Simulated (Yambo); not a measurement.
# BN (R3m) in Yambo: convergence with bands in self energy

Aim: find how far bands in self energy must go before the results for BN settle, at PBEsol. This setting moves, with any that are tied to it; all else stays.

Everything below comes from runs of Yambo 5.3.0. Logs are shortened: lines on timing, memory, paths and dates and some standing lists are left out, and cuts for length are marked.

## Step 1: The structure

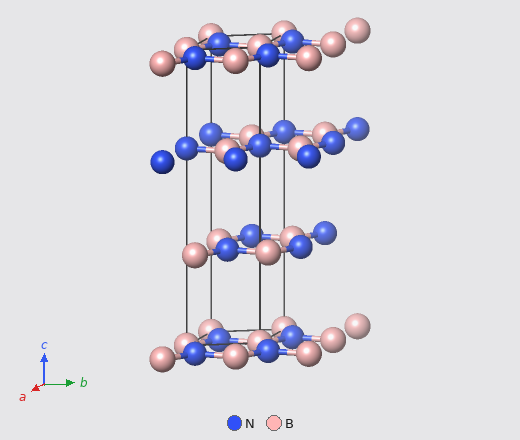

The structure, seen slightly off an axis (nitrogen blue, boron pink).

The cell is a database's computed one.

## Step 2: With bands in self energy 24

File g0w03.in:

```
gw0
dyson
el_el_corr
rim_cut
HF_and_locXC
ppa
em1d
RandQpts= 1000000
RandGvec= 50 RL
EXXRLvcs= 84 Ry
VXCRLvcs= 84 Ry
Chimod= "HARTREE"
% BndsRnXp
 1 | 154 |
%
NGsBlkXp= 12 Ry
% LongDrXp
 1 | 1 | 1 |
%
PPAPntXp= 27.21138 eV
% GbndRnge
 1 | 24 |
%
GTermKind= "none"
DysSolver= "n"
ExtendOut
% QPkrange
 1 | 1 | 3 | 6 |
 12 | 12 | 3 | 6 |
 13 | 13 | 3 | 6 |
%
```

File scf.in:

```
&CONTROL
  calculation = 'scf'
  prefix = 'pwscf'
  outdir = './tmp'
  pseudo_dir = './pseudo'
/
&SYSTEM
  ibrav = 0
  nat = 2
  ntyp = 2
  ecutwfc = 84
  nbnd = 9
  occupations = 'smearing'
  smearing = 'fd'
  degauss = 0.00367493
  force_symmorphic = .true.
/
&ELECTRONS
  conv_thr = 4d-10
  electron_maxstep = 120
  mixing_beta = 0.5
/
ATOMIC_SPECIES
N     14.0070 N.upf
B     10.8100 B.upf
CELL_PARAMETERS angstrom
   1.2511217832    0.7223354983    3.3729344033
  -1.2511217832    0.7223354983    3.3729344033
   0.0000000000   -1.4446709966    3.3729344033
ATOMIC_POSITIONS crystal
N      0.6672382000    0.6672382000    0.6672382000
B      0.0003288000    0.0003288000    0.0003288000
K_POINTS automatic
12 12 12 0 0 0
```

File nscf.in:

```
&CONTROL
  calculation = 'nscf'
  prefix = 'pwscf'
  outdir = './tmp'
  pseudo_dir = './pseudo'
/
&SYSTEM
  ibrav = 0
  nat = 2
  ntyp = 2
  ecutwfc = 84
  nbnd = 154
  occupations = 'fixed'
  force_symmorphic = .true.
/
&ELECTRONS
  conv_thr = 1d-08
  diago_full_acc = .true.
  diago_thr_init = 1d-06
/
ATOMIC_SPECIES
N     14.0070 N.upf
B     10.8100 B.upf
CELL_PARAMETERS angstrom
   1.2511217832    0.7223354983    3.3729344033
  -1.2511217832    0.7223354983    3.3729344033
   0.0000000000   -1.4446709966    3.3729344033
ATOMIC_POSITIONS crystal
N      0.6672382000    0.6672382000    0.6672382000
B      0.0003288000    0.0003288000    0.0003288000
K_POINTS automatic
6 6 6 0 0 0
```

Potentials or basis: PseudoDojo 0.4.1 SR PBEsol standard.

Launch:

```bash
> OMP_NUM_THREADS=1 pw.x -in scf.in > scf.out
> OMP_NUM_THREADS=1 pw.x -in nscf.in > nscf.out
> cd tmp/pwscf.save; p2y; mv SAVE ../..; cd ../..
> OMP_NUM_THREADS=1 yambo
> mkdir -p g0w03; ln -s $PWD/g0w00/ndb.pp* g0w03/
> mkdir -p g0w03; ln -s $PWD/g0w00/ndb.RIM g0w03/
> OMP_NUM_THREADS=1 yambo -F g0w03.in -J g0w03 -C g0w03_out
```

Results (log left out):

```
Band gap on the k mesh                            : 4.21 eV, indirect (least direct gap 4.65 eV)
Quasiparticle gap                                 : 5.69 eV
Least direct quasiparticle gap                    : 6.24 eV
Quasiparticle gap at Γ                            : 7.55 eV
Band gap of the same states before the correction : 4.21 eV
```

## Step 3: With bands in self energy 44

File g0w04.in:

```
gw0
dyson
el_el_corr
rim_cut
HF_and_locXC
ppa
em1d
RandQpts= 1000000
RandGvec= 50 RL
EXXRLvcs= 84 Ry
VXCRLvcs= 84 Ry
Chimod= "HARTREE"
% BndsRnXp
 1 | 154 |
%
NGsBlkXp= 12 Ry
% LongDrXp
 1 | 1 | 1 |
%
PPAPntXp= 27.21138 eV
% GbndRnge
 1 | 44 |
%
GTermKind= "none"
DysSolver= "n"
ExtendOut
% QPkrange
 1 | 1 | 3 | 6 |
 12 | 12 | 3 | 6 |
 13 | 13 | 3 | 6 |
%
```

scf.in is that of step 2.

nscf.in is that of step 2.

Potentials or basis: PseudoDojo 0.4.1 SR PBEsol standard.

Launch:

```bash
> OMP_NUM_THREADS=1 pw.x -in scf.in > scf.out
> OMP_NUM_THREADS=1 pw.x -in nscf.in > nscf.out
> cd tmp/pwscf.save; p2y; mv SAVE ../..; cd ../..
> OMP_NUM_THREADS=1 yambo
> mkdir -p g0w04; ln -s $PWD/g0w00/ndb.pp* g0w04/
> mkdir -p g0w04; ln -s $PWD/g0w00/ndb.RIM g0w04/
> OMP_NUM_THREADS=1 yambo -F g0w04.in -J g0w04 -C g0w04_out
```

Results (log left out):

```yaml
Band_gap_on_the_k_mesh: 4.21 eV, indirect (least direct gap 4.65 eV)
Quasiparticle_gap: 5.77 eV
Least_direct_quasiparticle_gap: 6.30 eV
Quasiparticle_gap_at_Γ: 7.75 eV
Band_gap_of_the_same_states_before_the_correction: 4.21 eV
```

## Step 4: With bands in self energy 84

File g0w05.in:

```
gw0
dyson
el_el_corr
rim_cut
HF_and_locXC
ppa
em1d
RandQpts= 1000000
RandGvec= 50 RL
EXXRLvcs= 84 Ry
VXCRLvcs= 84 Ry
Chimod= "HARTREE"
% BndsRnXp
 1 | 154 |
%
NGsBlkXp= 12 Ry
% LongDrXp
 1 | 1 | 1 |
%
PPAPntXp= 27.21138 eV
% GbndRnge
 1 | 84 |
%
GTermKind= "none"
DysSolver= "n"
ExtendOut
% QPkrange
 1 | 1 | 3 | 6 |
 12 | 12 | 3 | 6 |
 13 | 13 | 3 | 6 |
%
```

scf.in is that of step 3.

nscf.in is that of step 3.

Launch:

```bash
> OMP_NUM_THREADS=1 pw.x -in scf.in > scf.out
> OMP_NUM_THREADS=1 pw.x -in nscf.in > nscf.out
> cd tmp/pwscf.save; p2y; mv SAVE ../..; cd ../..
> OMP_NUM_THREADS=1 yambo
> mkdir -p g0w05; ln -s $PWD/g0w00/ndb.pp* g0w05/
> mkdir -p g0w05; ln -s $PWD/g0w00/ndb.RIM g0w05/
> OMP_NUM_THREADS=1 yambo -F g0w05.in -J g0w05 -C g0w05_out
```

Results (log left out):

```
Band gap on the k mesh                            : 4.21 eV, indirect (least direct gap 4.65 eV)
Quasiparticle gap                                 : 5.83 eV
Least direct quasiparticle gap                    : 6.36 eV
Quasiparticle gap at Γ                            : 7.87 eV
Band gap of the same states before the correction : 4.21 eV
```

## Step 5: With bands in self energy 154

File g0w01.in:

```
gw0
dyson
el_el_corr
rim_cut
HF_and_locXC
ppa
em1d
RandQpts= 1000000
RandGvec= 50 RL
EXXRLvcs= 84 Ry
VXCRLvcs= 84 Ry
Chimod= "HARTREE"
% BndsRnXp
 1 | 154 |
%
NGsBlkXp= 12 Ry
% LongDrXp
 1 | 1 | 1 |
%
PPAPntXp= 27.21138 eV
% GbndRnge
 1 | 154 |
%
GTermKind= "none"
DysSolver= "n"
ExtendOut
% QPkrange
 1 | 1 | 3 | 6 |
 12 | 12 | 3 | 6 |
 13 | 13 | 3 | 6 |
%
```

scf.in is that of step 4.

nscf.in is that of step 4.

Potentials or basis: PseudoDojo 0.4.1 SR PBEsol standard.

Launch:

```bash
> OMP_NUM_THREADS=1 pw.x -in scf.in > scf.out
> OMP_NUM_THREADS=1 pw.x -in nscf.in > nscf.out
> cd tmp/pwscf.save; p2y; mv SAVE ../..; cd ../..
> OMP_NUM_THREADS=1 yambo
> mkdir -p g0w01; ln -s $PWD/g0w00/ndb.pp* g0w01/
> mkdir -p g0w01; ln -s $PWD/g0w00/ndb.RIM g0w01/
> OMP_NUM_THREADS=1 yambo -F g0w01.in -J g0w01 -C g0w01_out
```

Yambo's report:

```text
[... sections 02.01 to 02.04 as in the set-up run ...]

  [02.05] Energies & Occupations
  ==============================

  [X] === General ===
  [X] Electronic Temperature                        :  0.000000  0.000000 [eV K]
  [X] Bosonic    Temperature                        :  0.000000  0.000000 [eV K]
  [X] Finite Temperature mode                       : no
  [X] El. density                                   :  0.43741E+24 [cm-3]
  [X] Fermi Level                                   :  4.476210 [eV]

  [X] === Gaps and Widths ===
  [X] Conduction Band Min                           :  4.205619 [eV]
  [X] Valence Band Max                              :  0.000000 [eV]
  [X] Filled Bands                                  :   4
  [X] Empty Bands                                   :    5  154
  [X] Direct Gap                                    :  4.654882 [eV]
  [X] Direct Gap localized at k                     :  12
  [X] Indirect Gap                                  :  4.205619 [eV]
  [X] Indirect Gap between kpts                     :  12  13
  [X] Last valence band width                       :  3.896345 [eV]
  [X] 1st conduction band width                     :  5.755653 [eV]

 [03] Transferred momenta grid and indexing
 ==========================================

 IBZ Q-points                                      :   32
 BZ  Q-points                                      :  216

 K/Q-points units:
 rlu = crystal or reduced units; cc = cartesian coordinates; iku = interal k-units

 Q [ 1]         [rlu]:  0.000000  0.000000  0.000000
 Q [ 2]         [rlu]:  0.65790E-17  0.65790E-17  0.16667
 Q [ 3]         [rlu]:  0.13158E-16  0.13158E-16  0.33333
 Q [ 4]         [rlu]: -0.34116E-16 -0.34116E-16 -0.50000
 Q [ 5]         [rlu]:  0.83148E-16  0.16667      0.16667
 Q [ 6]         [rlu]:  0.89627E-16  0.16667      0.33333
 Q [ 7]         [rlu]:  0.82228E-16  0.16667      0.50000
 Q [ 8]         [rlu]:  0.14238E-16  0.16667     -0.33333
 Q [ 9]         [rlu]:  0.97890E-17  0.16667     -0.16667
 Q [10]         [rlu]: -0.26422E-17  0.33333      0.33333
 Q [11]         [rlu]: -0.96404E-17  0.33333      0.50000
 Q [12]         [rlu]:  0.14752E-17  0.33333     -0.33333
 Q [13]         [rlu]: -0.17845E-15 -0.50000     -0.50000
 Q [14]         [rlu]:  0.166667  0.166667  0.166667
 Q [15]         [rlu]:  0.166667  0.166667  0.333333
[... 15 lines left out ...]
 Q [31]         [rlu]:  0.333333  0.500000  0.666667
 Q [32]         [rlu]: -0.500000 -0.500000 -0.500000

 [04] Coloumb potential Random Integration (RIM)
 ===============================================

 Summary of Coulomb integrals for non-metallic bands |Q|[au] RIM/Bare

 Q [1] 0.100000E-4 0.974872 * Q [14] 0.164294 0.884626
 Q [2] 0.261521 1.105854 * Q [5] 0.278192 1.082096
 Q [27] 0.328588 0.971988 * Q [15] 0.336721 1.027169
 Q [19] 0.374664 1.014053 * Q [9] 0.442925 1.038385
 Q [28] 0.460818 1.001306 * Q [6] 0.472414 1.027689
 Q [32] 0.492882 0.987819 * Q [30] 0.507288 0.999017
[... 8 lines left out ...]
 Q [24] 0.806044 1.006874 * Q [13] 0.834576 1.008638
 Q [12] 0.885850 1.009691 * Q [25] 0.900957 1.008983

 [05] Dipoles
 ============

  [05.01] Setup: observables and procedures
  =========================================

  [WF-Oscillators/G space/Transverse up loader] Normalization (few states)  min/max  :  0.86736E-17   1.0000

  [WR./g0w01//ndb.dipoles]--------------------------------------------------------
   Brillouin Zone Q/K grids (IBZ/BZ)                :   32  216   32  216
   RL vectors                                       :  2343 [WF]
   Fragmentation                                    : yes
   Electronic Temperature                           :  0.000000 [K]
   Bosonic    Temperature                           :  0.000000 [K]
[... 44 lines left out ...]
 [xc] E_xc :  -3.646548 [Ha]
      E_xc :  -7.293096 [Ry]

  Local XC kind (lXC) : Perdew, Burke & Ernzerhof SOL(X)+Perdew, Burke & Ernzerhof SOL(C)
  Non-Local XC kind (nlXC) : Hartree-Fock

  Corrections @ K [1] :  [eV]
 <3|nlXC|3> = -22.76394 -0.97056E-17 <3|lXC|3> = -18.22365  0.000000
 <4|nlXC|4> = -22.76394  0.20274E-16 <4|lXC|4> = -18.22365  0.000000
 <5|nlXC|5> = -4.388901  0.21668E-17 <5|lXC|5> = -8.677111  0.000000
 <6|nlXC|6> = -7.426391  0.12872E-17 <6|lXC|6> = -14.31920  0.37763E-15
[... 7 lines left out ...]
  Corrections @ K [13] :  [eV]
 <3|nlXC|3> = -22.67651 -0.40047E-17 <3|lXC|3> = -17.23431  0.94408E-16
 <4|nlXC|4> = -18.94261 -0.10275E-16 <4|lXC|4> = -15.14584  0.000000
 <5|nlXC|5> = -5.955856  0.34958E-17 <5|lXC|5> = -10.76754  0.000000
 <6|nlXC|6> = -6.868228  0.13090E-17 <6|lXC|6> = -13.04647  0.000000

 [08] Dyson equation: Newton solver
 ==================================

  [08.01] G0W0 (W PPA)
  ====================

  [  GW  ] Bands range     :    1  154
  [GW/PPA] G damping       :  0.100000 [eV]

  QP @ state[ 1 ] K range:  1  1
  QP @ state[ 1 ] b range:   3   6
  QP @ state[ 2 ] K range:  12  13
  QP @ state[ 2 ] b range:   3   6
[... 115 lines left out ...]
   :: Time ordering fails/rest    :  0.499391
   :: Mean rel dev of PP cond     :  0.215075
   Current Q-pt index             :  30
   :: PP condition fails/total    :  0.217664
   :: Time ordering fails/rest    :  0.499253
   :: Mean rel dev of PP cond     :  0.217625
   Current Q-pt index             :  31
   :: PP condition fails/total    :  0.217026
   :: Time ordering fails/rest    :  0.500611
   :: Mean rel dev of PP cond     :  0.216989
   Current Q-pt index             :   32
   :: PP condition fails/total    :  0.216601
   :: Time ordering fails/rest    :  0.498440
   :: Mean rel dev of PP cond     :  0.216571

  [08.02] QP properties and I/O
  =============================

  Legend (energies in eV)
  - B  : Band       - Eo  : bare energy
  - E  : QP energy  - Z   : Renormalization factor
  - So : Sc(Eo)     - S   : Sc(E)
  - dSp: Sc derivative precision

  - lXC: Local XC (Perdew, Burke & Ernzerhof SOL(X)+Perdew, Burke & Ernzerhof SOL(C))
  -nlXC: non-Local XC (Hartree-Fock)

  QP [eV] @ K [1] (iku):  0.000000  0.000000  0.000000
   B=3 Eo= -1.26 E= -2.56 E-Eo= -1.30 Re(Z)=0.81 Im(Z)=-0.102633E-2 nlXC= -22.7639 lXC= -18.2237 So=  2.93972
   B=4 Eo= -1.26 E= -2.56 E-Eo= -1.30 Re(Z)=0.81 Im(Z)=-0.102623E-2 nlXC= -22.7639 lXC= -18.2237 So=  2.93972
   B=5 Eo=  5.00 E=  5.36 E-Eo=  0.36 Re(Z)=0.85 Im(Z)=-0.878377E-3 nlXC= -4.38890 lXC= -8.67711 So= -3.86754
   B=6 Eo= 11.75 E= 13.28 E-Eo=  1.53 Re(Z)=0.83 Im(Z)= 0.185998E-2 nlXC= -7.42639 lXC= -14.3192 So= -5.05267

  QP [eV] @ K [12] (iku): -0.44932      0.77825     -0.71868E-16
   B=3 Eo= -7.11 E= -9.04 E-Eo= -1.93 Re(Z)=0.78 Im(Z)=-0.687689E-2 nlXC= -22.6782 lXC= -15.9309 So=  4.27758
   B=4 Eo=  0.00 E= -0.99 E-Eo= -0.99 Re(Z)=0.81 Im(Z)=-0.104635E-2 nlXC= -19.7705 lXC= -16.3894 So=  2.14568
   B=5 Eo=  4.65 E=  5.39 E-Eo=  0.74 Re(Z)=0.83 Im(Z)=-0.975501E-3 nlXC= -5.75007 lXC= -11.0560 So= -4.41915
   B=6 Eo= 12.18 E= 12.90 E-Eo=  0.72 Re(Z)=0.84 Im(Z)=-0.272494E-3 nlXC= -3.77796 lXC= -9.33213 So= -4.69337

  QP [eV] @ K [13] (iku):  0.673982  0.389124 -0.333333
   B=3 Eo= -4.13 E= -5.61 E-Eo= -1.49 Re(Z)=0.80 Im(Z)=-0.105723E-2 nlXC= -22.6765 lXC= -17.2343 So=  3.58433
   B=4 Eo= -1.19 E= -2.35 E-Eo= -1.17 Re(Z)=0.81 Im(Z)=-0.109249E-2 nlXC= -18.9426 lXC= -15.1458 So=  2.34712
   B=5 Eo=  4.21 E=  4.87 E-Eo=  0.66 Re(Z)=0.84 Im(Z)=-0.932591E-3 nlXC= -5.95586 lXC= -10.7675 So= -4.02414
   B=6 Eo=  9.93 E= 10.91 E-Eo=  0.98 Re(Z)=0.83 Im(Z)=-0.155806E-2 nlXC= -6.86823 lXC= -13.0465 So= -4.99469

  [WR./g0w01//ndb.QP]-------------------------------------------------------------
   Lattice constants                                :  6.373922  6.373922  6.373922
   Coulomb cutoff potential                         : none
   Electronic Temperature                           :  0.000000 [K]
   Bosonic    Temperature                           :  0.000000 [K]
   Green`s function   energies                      : Perdew, Burke & Ernzerhof SOL(X)+Perdew, Burke & Ernzerhof SOL(C)
   wavefunctions                                    : Perdew, Burke & Ernzerhof SOL(X)+Perdew, Burke & Ernzerhof SOL(C)
   PPA    diel. fun.  energies                      : Perdew, Burke & Ernzerhof SOL(X)+Perdew, Burke & Ernzerhof SOL(C)
   wavefunctions                                    : Perdew, Burke & Ernzerhof SOL(X)+Perdew, Burke & Ernzerhof SOL(C)
   QP tot states                                    :  12
   GW solver                                        : Newton
   GW approximation                                 : PPA
   PPA imaginary Energy                             :  27.21138 ev
   RIM G`s                                          :   53
   RIM random pts                                   :  1000000
   dS/dw steps                                      :  2
   dS/dw step                                       :  0.100000 ev
   X G`s                                            :   97 used
   X G`s                                            :   97 disk
   X bands                                          :    1  154
   X poles                                          :  100.0000 o/o
   X e/h E range                                    : -1.000000 -1.000000 ev
   X Hxc Kernel                                     : HARTREE
   X BZ energy Double Grid                          : no
   X Optical Averaged directions                    : none
   Sc/G bands                                       :    1  154
   Sc/G damping                                     :  0.100000 ev
   Sc bands terminator                              : no
   Sx RL components                                 :  1591

   QP @ state[ 1 ] K range                          :  1  1
   QP @ state[ 1 ] b range                          :   3   6
   QP @ state[ 2 ] K range                          :  12  13
   QP @ state[ 2 ] b range                          :   3   6
   GF energies kind                                 : Perdew, Burke & Ernzerhof SOL(X)+Perdew, Burke & Ernzerhof SOL(C)
   GF WF`s kind                                     : Perdew, Burke & Ernzerhof SOL(X)+Perdew, Burke & Ernzerhof SOL(C)
   Xs energies kind                                 : Perdew, Burke & Ernzerhof SOL(X)+Perdew, Burke & Ernzerhof SOL(C)
   Xs WF`s kind                                     : Perdew, Burke & Ernzerhof SOL(X)+Perdew, Burke & Ernzerhof SOL(C)
```

Results:

```yaml
Band_gap_on_the_k_mesh: 4.21 eV, indirect (least direct gap 4.65 eV)
Quasiparticle_gap: 5.86 eV
Least_direct_quasiparticle_gap: 6.39 eV
Quasiparticle_gap_at_Γ: 7.92 eV
Band_gap_of_the_same_states_before_the_correction: 4.21 eV
```

## Step 6: Summary

```
bands in self energy  quasiparticle gap at the points computed (eV)
                  24                                          5.693
                  44                                          5.770
                  84                                          5.833
                 154                                          5.861
```

Against the tightest run, the quasiparticle gap at the points computed stays within 0.05 eV from 84 on. The tightest run that finished is the yardstick and may itself not be fully converged.

Caveats: all runs use coarse meshes; this version prints the column dSc/dw multiplied by 27.2.

Time and hardware: 4 timed runs behind this (inputs of 2 atoms) took 56 s to 5.3 min of wall time each, on one thread of Intel Xeon Platinum 8259CL (Skylake/Cascade Lake). The hosts were shared with other jobs. The ground-state runs before Yambo's aren't counted.
